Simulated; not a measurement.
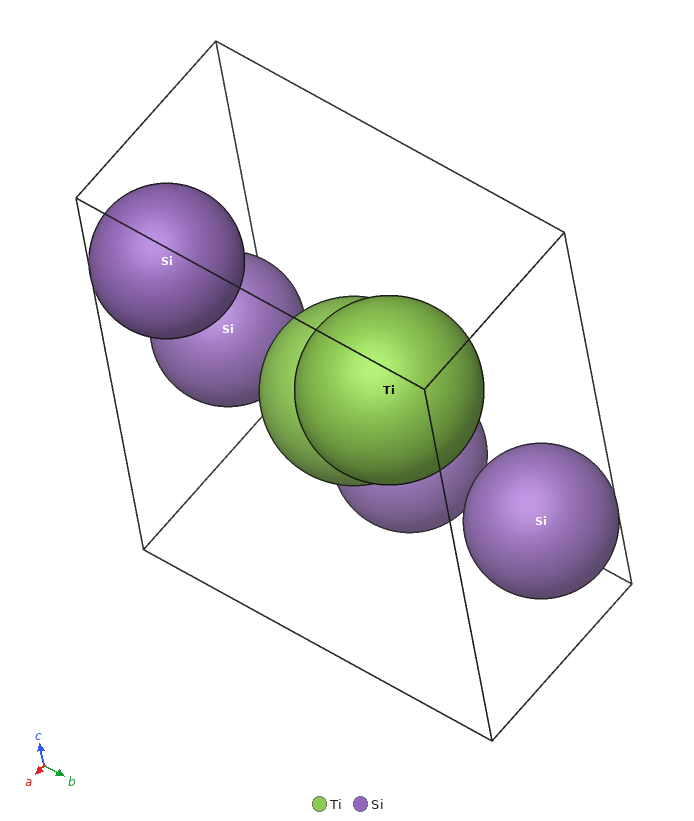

Spheres-only drawing of the structure, looking slightly off an axis. The wireframe shows the simulation cell.

Input for the calculation:
```yaml
crystal:
  lattice:
    - [0.0, 4.1351811269, 4.2795976038]
    - [2.4038689101, 0.0, 4.2795976038]
    - [2.4038689101, 4.1351811269, 0.0]
  atoms:
    - { symbol: Ti, position: [0.75, 0.75, 0.75] }
    - { symbol: Ti, position: [0.5, 0.5, 0.5] }
    - { symbol: Si, position: [0.086824459, 0.413175541, 0.086824459] }
    - { symbol: Si, position: [0.413175541, 0.086824459, 0.413175541] }
    - { symbol: Si, position: [0.163175541, 0.836824459, 0.163175541] }
    - { symbol: Si, position: [0.836824459, 0.163175541, 0.836824459] }
basis:
  ecutwfc: 420
kpoints:
  mp_grid: { grid: [10, 10, 10] }
  band_path:
    path:
      - [[0.0, 0.0, 0.0], [0.5, 0.0, 0.5], [1.0, 0.5, 0.5], [0.5, 0.5, 0.0], [0.0, 0.0, 0.0], [0.0, 0.41336158, 0.41336158]]
      - [[1.0, 0.58663842, 0.58663842], [1.0, 0.5, 0.5]]
      - [[0.5, 0.0, 0.5], [0.5, 0.24439435, 0.74439435]]
      - [[0.5, 0.75560565, 0.25560565], [0.5, 0.5, 0.0]]
    npoints: 14
hamiltonian:
  xc: lda
scf:
  occupations: { method: gaussian, width: 0.1 }
  n_extra_bands: 15
output:
  forces: true
  stress: true
  eigenvalues: true
  populations: true
  dos: { projected: true, de: 0.02, nscf_kmesh: { grid: [15, 15, 15] } }
  bader: true
  write_density: true
  write_potential: true
  elf: true
  volumetric_format: npy
```
Run as:
```sh
dft run input.yaml --threads 2 --pin off --max-ram 5120MiB --backend cpu --events-out ev --progress --plain --runs-dir out
```

Computational set-up: unnamed code, DFT LDA, scalar-relativistic, plane waves, PAW, an energy cutoff of 420 eV, the zone sampled with 10×10×10 points, Gaussian smearing of 0.1 eV, no spin polarisation.

Question: What does a Bader analysis give?

Answer: Ti +1.04 e; Si -0.52 e.

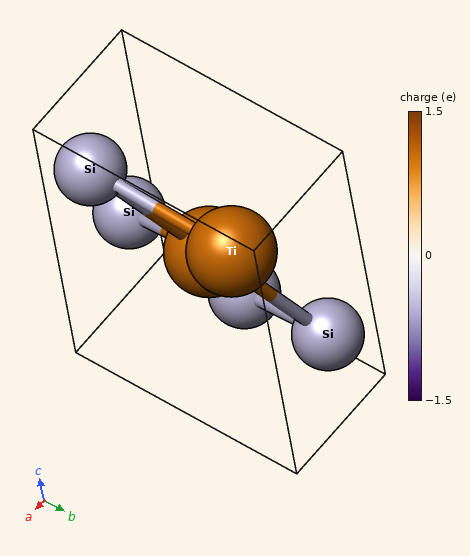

The atoms coloured by those charges.

It goes back to a structure as deposited in the Crystallography Open Database. Earlier steps of the study may have refined or changed the cell and positions. An electronic-structure calculation with the program was run on it.

At this level of theory the cell isn't at rest (stretched, at -7 GPa), so its distances can differ from those at equilibrium, the more so the softer the solid.

Time and hardware: the LDA single point behind this (6 atoms in its input) took 88 s (wall time) on 2 threads of Arm Neoverse V1, with a peak memory of 1 GiB. The host was shared with other jobs. The program was a development build.
